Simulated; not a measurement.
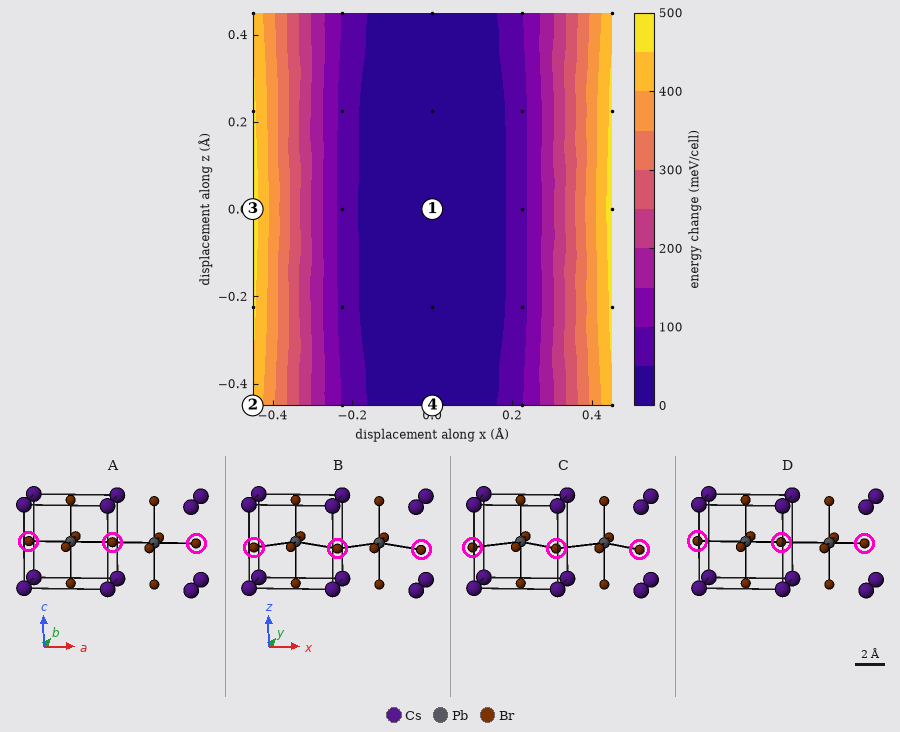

Energy scan for solid CsPbBr3 (Pm-3m), in which a Br atom (one in each cell of 5 atoms) is moved over the plane of the Cartesian directions x and z, all else fixed. The map is interpolated between the computed points (dots). The frames are shuffled; each belongs to one numbered point. A ball-and-stick model of the cell of the calculation, repeated 2 × 1 × 1 with one cell outlined, seen nearly along the normal of the scanned plane, with a slight tilt. The ringed atoms are those of the scanned coordinates.

These are results of an electronic-structure code, DFT PBE, scalar-relativistic, plane waves, PAW, not measurements. Settings: plane-wave cutoff 420 eV; k-point mesh 6 × 6 × 6; occupations gaussian; smearing width 0.05 eV; no spin polarisation. Energies (free energies at the smearing named) are counted from the cell as listed in its source, which wasn't relaxed.

Question: Which frame belongs to which numbered point?

Answer: Point 1 is frame A, at (0.000, 0.000) and 0 meV/cell; 2 is frame C, at (−0.450, −0.450) and 438 meV/cell; 3 is frame D, at (−0.450, 0.000) and 472 meV/cell; 4 is frame B, at (0.000, −0.450) and 19 meV/cell. In pairs of (displacement along x (Å); displacement along z (Å)): the lowest computed point lies at (0.000, 0.000) (0 meV/cell), the highest at (−0.450, 0.000), (0.450, 0.000) (472 meV/cell).  Over the ranges scanned the energy rises more along the first axis, the displacement along x.

Run times: 9 of the runs behind this (PBE single point; inputs of 5 atoms) took 8.6 to 76 s of wall time each (median 60 s), on one thread of Arm Neoverse N1 or Arm Neoverse V1. Launch command: `dft run input.yaml --threads 1 --pin off --max-ram 2560MiB --backend cpu --events-out ev --progress --plain --runs-dir out`. The hosts were shared, so the times are rough. The program was a development build.
